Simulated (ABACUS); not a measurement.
**Run report: Ti, band-structure run**

Ti (1 atom in the cell), computed with Kohn-Sham DFT of a periodic cell, rSCAN, SG15 ONCV 1.2 PBE, no spin polarisation (ABACUS 3.10.1).

The structure derives from an entry of the Crystallography Open Database. It belongs to a series of runs on one base structure; here: bands on the converged density.

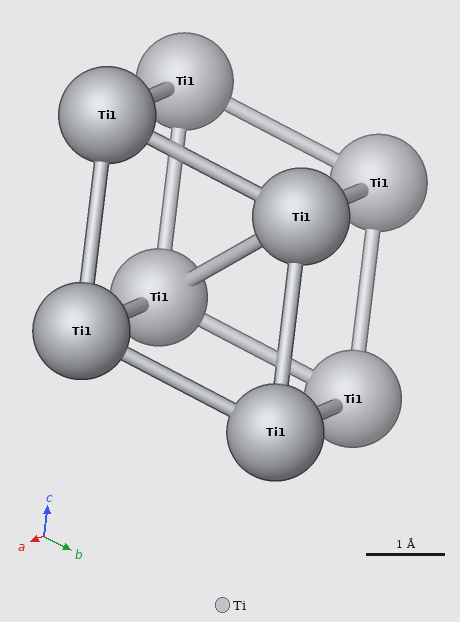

Figure 1. The structure (ball-and-stick view of the cell of the calculation, seen slightly off an axis; atoms are numbered from 1 in the order of the input). Near neighbours in the crystal (not all of them lie inside the picture): Ti has 8 Ti at 2.84 Å.

The input
```
INPUT_PARAMETERS
suffix              Ti
calculation         nscf
basis_type          pw
pseudo_dir          ./
symmetry            -1
dft_functional      MGGA_X_RSCAN+MGGA_C_RSCAN
ecutwfc             97.0
pseudo_rcut         10
nspin               1
nbands              16
ks_solver           dav
smearing_method     fd
smearing_sigma      0.00367493
scf_thr             1e-08
scf_nmax            100
mixing_type         broyden
mixing_beta         0.7
mixing_tau          1
init_chg            file
pw_diag_thr         1e-07
out_band            1
kpar                4
```

File STRU
```
ATOMIC_SPECIES
Ti 47.8670 Ti_ONCV_PBE-1.2.upf

LATTICE_CONSTANT
1.8897261246

LATTICE_VECTORS
-1.6410000000 1.6410000000 1.6410000000
1.6410000000 -1.6410000000 1.6410000000
1.6410000000 1.6410000000 -1.6410000000

ATOMIC_POSITIONS
Direct

Ti
0.0
1
0.0000000000 0.0000000000 0.0000000000 1 1 1
```

File KPT
```
K_POINTS
8
Line
0.00000000 0.00000000 0.00000000 10 // G
0.50000000 -0.50000000 0.50000000 10 // H
0.00000000 0.00000000 0.50000000 10 // N
0.00000000 0.00000000 0.00000000 10 // G
0.25000000 0.25000000 0.25000000 10 // P
0.50000000 -0.50000000 0.50000000 1 // H
0.25000000 0.25000000 0.25000000 10 // P
0.00000000 0.00000000 0.50000000 1 // N
```

Run on 4 threads of AMD EPYC (Zen 5), 16 GiB of memory available, shared host.

Launched with:
```bash
OMP_NUM_THREADS=1 mpirun -np 4 abacus > log
```

The program's output
```
ABACUS v3.10.1

               Atomic-orbital Based Ab-initio Computation at UStc

 ------------------------------------------------------------------------------------

 READING GENERAL INFORMATION
                           global_out_dir = OUT.Ti/
                           global_in_card = INPUT
                               pseudo_dir = ./
                              orbital_dir =
                                    DSIZE = 4
                                    GSIZE = 1

 READING UNITCELL INFORMATION
                                    ntype = 1
                  lattice constant (Bohr) = 1.88973
              lattice constant (Angstrom) = 1

 READING ATOM TYPE 1
                               atom label = Ti
                      L=0, number of zeta = 1
                      L=1, number of zeta = 1
                      L=2, number of zeta = 1
             number of atom for this type = 1

                        TOTAL ATOM NUMBER = 1
DIRECT COORDINATES
    atom                   x                   y                   z     mag                  vx                  vy                  vz
taud_Ti1            0.0000000000        0.0000000000        0.0000000000  0.0000        0.0000000000        0.0000000000        0.0000000000

                          Volume (Bohr^3) = 119.284
                             Volume (A^3) = 17.676

 Lattice vectors: (Cartesian coordinate: in unit of a_0)
               -1.641              +1.641              +1.641
               +1.641              -1.641              +1.641
               +1.641              +1.641              -1.641
 Reciprocal vectors: (Cartesian coordinate: in unit of 2 pi/a_0)
                   +0           +0.304692           +0.304692
            +0.304692                  +0           +0.304692
            +0.304692           +0.304692                  +0
 The esolver type has been set to : ksdft_pw

                PAO radial cut off (Bohr) = 10

 Read in pseudopotential file is Ti_ONCV_PBE-1.2.upf
                     pseudopotential type = NC
          exchange-correlation functional = PBE
                 nonlocal core correction = 0
                        valence electrons = 12
                                     lmax = 2
                           number of zeta = 0
                     number of projectors = 6
                           L of projector = 0
                           L of projector = 0
                           L of projector = 1
                           L of projector = 1
                           L of projector = 2
                           L of projector = 2
 XC functional updated to : MGGA_X_RSCAN+MGGA_C_RSCAN
          exchange-correlation functional = MGGA_X_RSCAN+MGGA_C_RSCAN
     initial pseudo atomic orbital number = 0

 SETUP THE ELECTRONS NUMBER
            electron number of element Ti = 12
      total electron number of element Ti = 12
            AUTOSET number of electrons:  = 12
                           occupied bands = 6
                                   NBANDS = 16
                                   NLOCAL = 9

%%%%%%%%%%%%%%%%%%%%%%%%%%%%%%%%%%%%%%%%%%%%%%%%%%%%%%%%%%%%%%%%%%%%%%%%%%%%%%%%%%%%%%%%%%%%%%%%%%%%%%%%%%
 Warning: the number of valence electrons in pseudopotential > 4 for Ti: [Ar] 3d2 4s2
 Pseudopotentials with additional electrons can yield (more) accurate outcomes, but may be less efficient.
 If you're confident that your chosen pseudopotential is appropriate, you can safely ignore this warning.
%%%%%%%%%%%%%%%%%%%%%%%%%%%%%%%%%%%%%%%%%%%%%%%%%%%%%%%%%%%%%%%%%%%%%%%%%%%%%%%%%%%%%%%%%%%%%%%%%%%%%%%%%%

 SETUP THE PLANE WAVE BASIS
 energy cutoff for charge/potential (unit:Ry) = 388
            fft grid for charge/potential = [ 36, 36, 36 ]
                        fft grid division = [ 1, 1, 1 ]
        big fft grid for charge/potential = [ 36, 36, 36 ]
                                     nbxx = 46656
                                     nrxx = 46656

 SETUP PLANE WAVES FOR CHARGE/POTENTIAL
                    number of plane waves = 15587
                         number of sticks = 841

 PARALLEL PW FOR CHARGE/POTENTIAL
     PROC   COLUMNS(POT)             PW
        1            841          15587
 --------------- sum -------------------
        1            841          15587
                            number of |g| = 176
                                  max |g| = 35.0925
                                  min |g| = 0

----------- Double Check Mixing Parameters Begin ------------
mixing_type: broyden
mixing_beta: 0.7
mixing_gg0: 1
mixing_gg0_min: 0.1
mixing_ndim: 8
----------- Double Check Mixing Parameters End ------------

 SETUP K-POINTS
                                    nspin = 1
                                   nkstot = 62
K-POINTS DIRECT COORDINATES
 KPOINTS    DIRECT_X    DIRECT_Y    DIRECT_Z  WEIGHT
       1  0.00000000  0.00000000  0.00000000  1.0000
       2  0.05000000 -0.05000000  0.05000000  1.0000
       3  0.10000000 -0.10000000  0.10000000  1.0000
       4  0.15000000 -0.15000000  0.15000000  1.0000
       5  0.20000000 -0.20000000  0.20000000  1.0000
       6  0.25000000 -0.25000000  0.25000000  1.0000
       7  0.30000000 -0.30000000  0.30000000  1.0000
       8  0.35000000 -0.35000000  0.35000000  1.0000
       9  0.40000000 -0.40000000  0.40000000  1.0000
      10  0.45000000 -0.45000000  0.45000000  1.0000
      11  0.50000000 -0.50000000  0.50000000  1.0000
      12  0.45000000 -0.45000000  0.50000000  1.0000
      13  0.40000000 -0.40000000  0.50000000  1.0000
      14  0.35000000 -0.35000000  0.50000000  1.0000
      15  0.30000000 -0.30000000  0.50000000  1.0000
      16  0.25000000 -0.25000000  0.50000000  1.0000
      17  0.20000000 -0.20000000  0.50000000  1.0000
      18  0.15000000 -0.15000000  0.50000000  1.0000
      19  0.10000000 -0.10000000  0.50000000  1.0000
      20  0.05000000 -0.05000000  0.50000000  1.0000
      21  0.00000000  0.00000000  0.50000000  1.0000
      22  0.00000000  0.00000000  0.45000000  1.0000
      23  0.00000000  0.00000000  0.40000000  1.0000
      24  0.00000000  0.00000000  0.35000000  1.0000
      25  0.00000000  0.00000000  0.30000000  1.0000
      26  0.00000000  0.00000000  0.25000000  1.0000
      27  0.00000000  0.00000000  0.20000000  1.0000
      28  0.00000000  0.00000000  0.15000000  1.0000
      29  0.00000000  0.00000000  0.10000000  1.0000
      30  0.00000000  0.00000000  0.05000000  1.0000
[... 32 further k points ...]

           k-point number in this process = 16
       minimum distributed K point number = 15

[... K-POINTS CARTESIAN COORDINATES: 16 rows ...]

[... K-POINTS DIRECT COORDINATES: 16 rows ...]

 SETUP PLANE WAVES FOR WAVE FUNCTIONS
     energy cutoff for wavefunc (unit:Ry) = 97
              fft grid for wave functions = [ 36, 36, 36 ]
                    number of plane waves = 2587
                         number of sticks = 261

 PARALLEL PW FOR WAVE FUNCTIONS
     PROC   COLUMNS(POT)             PW
        1            261           2587
 --------------- sum -------------------
        1            261           2587

 SETUP NONLOCAL PSEUDOPOTENTIALS IN PLANE WAVE BASIS
 Ti non-local projectors:
 projector 1 L=0
 projector 2 L=0
 projector 3 L=1
 projector 4 L=1
 projector 5 L=2
 projector 6 L=2
      TOTAL NUMBER OF NONLOCAL PROJECTORS = 18

 Init Non-Local PseudoPotential table :
 Init Non-Local-Pseudopotential done.

                                     npwx = 1961

 -------------------------------------------
 NONSELF-CONSISTENT
 -------------------------------------------
                                 init_chg = file
 try to read charge from file
 Read in the charge density: OUT.Ti//Ti-CHARGE-DENSITY.restart
 try to read kinetic energy density from file
 Read in the kinetic energy density: OUT.Ti//Ti-TAU-DENSITY.restart

 PW ALGORITHM --------------- ION=   1  ELEC=   1--------------------------------
 k(1/62) Iter steps (avg)=26 threshold=1e-07
 k(2/62) Iter steps (avg)=19 threshold=1e-07
 k(3/62) Iter steps (avg)=15 threshold=1e-07
 k(4/62) Iter steps (avg)=12 threshold=1e-07
 k(5/62) Iter steps (avg)=11 threshold=1e-07
 k(6/62) Iter steps (avg)=19 threshold=1e-07
 k(7/62) Iter steps (avg)=23 threshold=1e-07
 k(8/62) Iter steps (avg)=17 threshold=1e-07
 k(9/62) Iter steps (avg)=13 threshold=1e-07
 k(10/62) Iter steps (avg)=12 threshold=1e-07
 k(11/62) Iter steps (avg)=11 threshold=1e-07
 k(12/62) Iter steps (avg)=11 threshold=1e-07
 k(13/62) Iter steps (avg)=12 threshold=1e-07
 k(14/62) Iter steps (avg)=14 threshold=1e-07
 k(15/62) Iter steps (avg)=15 threshold=1e-07
 k(16/62) Iter steps (avg)=16 threshold=1e-07
[... levels at 16 k points of this process ...]

 Density error is 0.00000000000
                          Error Threshold = 1.00000000000e-07
----------------------------------------------------------
     Energy           Rydberg                 eV
----------------------------------------------------------
 E_KohnSham     -115.5041476647      -1571.5145508740
 E_KS(sigma->0) -115.5039179832      -1571.5114258960
 E_Harris       -115.5041476647      -1571.5145508740
 E_band         -12.8989877668       -175.4997320610
 E_one_elec     -39.9867184737       -544.0472155641
 E_Hartree      23.3096147066        317.1435781941
 E_xc           -14.3308153208       -194.9807453487
 E_Ewald        -84.4957692137       -1149.6239181993
 E_entropy(-TS) -0.0004593631        -0.0062499560
 E_descf        0.0000000000         0.0000000000
 E_exx          0.0000000000         0.0000000000
 E_Fermi        0.9619276683         13.0876973530
----------------------------------------------------------

 charge density convergence is achieved
 final etot is -1571.5145509 eV
 EFERMI = 13.087697353 eV

 STATE ENERGY(eV) AND OCCUPATIONS    NSPIN == 1
 1/16 kpoint (Cartesian) = 0.0000 0.0000 0.0000 (1961 pws)
       1       -46.3557      0.0322581
       2       -21.0719      0.0322581
       3       -21.0719      0.0322581
       4       -21.0719      0.0322581
       5        6.60555      0.0322581
       6        14.1662    1.38339e-11
       7        14.1662    1.38339e-11
       8        14.1662    1.38339e-11
       9        15.9456    4.83944e-27
      10        15.9456    4.83944e-27
      11        31.0524        0.00000
      12        31.0524        0.00000
      13        31.0524        0.00000
      14        37.1673        0.00000
      15        37.1673        0.00000
      16        40.7730        0.00000

 2/16 kpoint (Cartesian) = 0.0000 0.030469 0.0000 (1925 pws)
       1       -46.3498      0.0322581
       2       -21.0946      0.0322581
       3       -21.0819      0.0322581
       4       -21.0819      0.0322581
       5        6.78127      0.0322581
       6        14.1462    2.06497e-11
       7        14.1462    2.06497e-11
       8        14.2304    3.82671e-12
       9        15.7891    1.10863e-25
      10        16.0028    1.54367e-27
      11        30.6411        0.00000
      12        31.2017        0.00000
      13        31.2017        0.00000
      14        35.9809        0.00000
      15        38.0475        0.00000
      16        39.0359        0.00000

 3/16 kpoint (Cartesian) = 0.0000 0.060938 0.0000 (1933 pws)
       1       -46.3329      0.0322581
       2       -21.1566      0.0322581
       3       -21.1110      0.0322581
       4       -21.1110      0.0322581
       5        7.29143      0.0322581
       6        14.1075    4.47306e-11
       7        14.1075    4.47306e-11
       8        14.4189    8.82148e-14
       9        15.3450    7.98018e-22
      10        16.1572    7.03400e-29
      11        29.8592        0.00000
      12        31.4580        0.00000
      13        31.4580        0.00000
      14        33.8449        0.00000
      15        37.5880        0.00000
      16        37.5880        0.00000

 4/16 kpoint (Cartesian) = 0.0000 0.091408 0.0000 (1934 pws)
       1       -46.3073      0.0322581
       2       -21.2426      0.0322581
       3       -21.1570      0.0322581
       4       -21.1570      0.0322581
       5        8.08342      0.0322581
       6        14.1031    4.88606e-11
       7        14.1031    4.88606e-11
       8        14.6837    4.42357e-16
       9        14.7188    2.19519e-16
      10        16.3622    1.16656e-30
      11        29.1688        0.00000
      12        31.2047        0.00000
      13        31.2047        0.00000
      14        31.7647        0.00000
      15        37.1246        0.00000
      16        37.1246        0.00000

 5/16 kpoint (Cartesian) = 0.0000 0.12188 0.0000 (1942 pws)
       1       -46.2762      0.0322581
       2       -21.3333      0.0322581
       3       -21.2160      0.0322581
       4       -21.2160      0.0322581
       5        9.06033      0.0322581
       6        13.9009    2.78914e-09
       7        14.1934    8.02433e-12
       8        14.1934    8.02432e-12
       9        15.1079    9.15059e-20
      10        16.5658    1.98521e-32
      11        28.6860        0.00000
      12        30.0482        0.00000
      13        30.0482        0.00000
      14        30.1029        0.00000
      15        37.9774        0.00000
      16        37.9774        0.00000

 6/16 kpoint (Cartesian) = 0.0000 0.15235 0.0000 (1934 pws)
       1       -46.2433      0.0322581
       2       -21.4114      0.0322581
       3       -21.2828      0.0322581
       4       -21.2828      0.0322581
       5        10.0561      0.0322581
       6        13.0931      0.0152553
       7        14.4275    7.44007e-14
       8        14.4275    7.44007e-14
       9        15.5551    1.19350e-23
      10        16.7875    2.35761e-34
      11        28.3925        0.00000
      12        28.3928        0.00000
      13        28.3928        0.00000
      14        29.0417        0.00000
      15        39.6739        0.00000
      16        39.6739        0.00000

[... levels at 10 further k points ...]

 --------------------------------------------
 !FINAL_ETOT_IS -1571.514550873983 eV
 --------------------------------------------

 Output bands in file: OUT.Ti/BANDS_1.dat
```

Standard output
```
ABACUS v3.10.1

               Atomic-orbital Based Ab-initio Computation at UStc

 dft_functional readin is: MGGA_X_RSCAN+MGGA_C_RSCAN
 dft_functional in pseudopot file is: PBE
 Please make sure this is what you need

%%%%%%%%%%%%%%%%%%%%%%%%%%%%%%%%%%%%%%%%%%%%%%%%%%%%%%%%%%%%%%%%%%%%%%%%%%%%%%%%%%%%%%%%%%%%%%%%%%%%%%%%%
 Warning: the number of valence electrons in pseudopotential > 4 for Ti: [Ar] 3d2 4s2
 Pseudopotentials with additional electrons can yield (more) accurate outcomes, but may be less efficient.
 If you're confident that your chosen pseudopotential is appropriate, you can safely ignore this warning.
%%%%%%%%%%%%%%%%%%%%%%%%%%%%%%%%%%%%%%%%%%%%%%%%%%%%%%%%%%%%%%%%%%%%%%%%%%%%%%%%%%%%%%%%%%%%%%%%%%%%%%%%%

 UNIFORM GRID DIM        : 36 * 36 * 36
 UNIFORM GRID DIM(BIG)   : 36 * 36 * 36
func,idMGGA_X_RSCAN 493
func,idMGGA_C_RSCAN 494
 ---------------------------------------------------------
 ---------------------------------------------------------
 SPIN    KPOINTS         PROCESSORS  THREADS
 1       62              4           4
 ---------------------------------------------------------
 Use plane wave basis
 ---------------------------------------------------------
 ELEMENT NATOM       XC
 Ti      1
 ---------------------------------------------------------
 Initial plane wave basis and FFT box
 ---------------------------------------------------------
 -------------------------------------------
 NONSELF-CONSISTENT :
 -------------------------------------------
 START CHARGE      : file
 ITER       ETOT/eV          EDIFF/eV         DRHO         DKIN     TIME/s
 DA1     -1.57151455e+03   0.00000000e+00   0.0000e+00   0.0000e+00   7.23
```

Summary

- outcome: converged
- space group (tolerance 0.01 Å): Im-3m (229)
- electrons treated: 12
- Fermi energy of the self-consistent step: 13.040 eV
- wall time: 7.5 s (CPU time 30 s)
- peak memory: 0.36 GiB
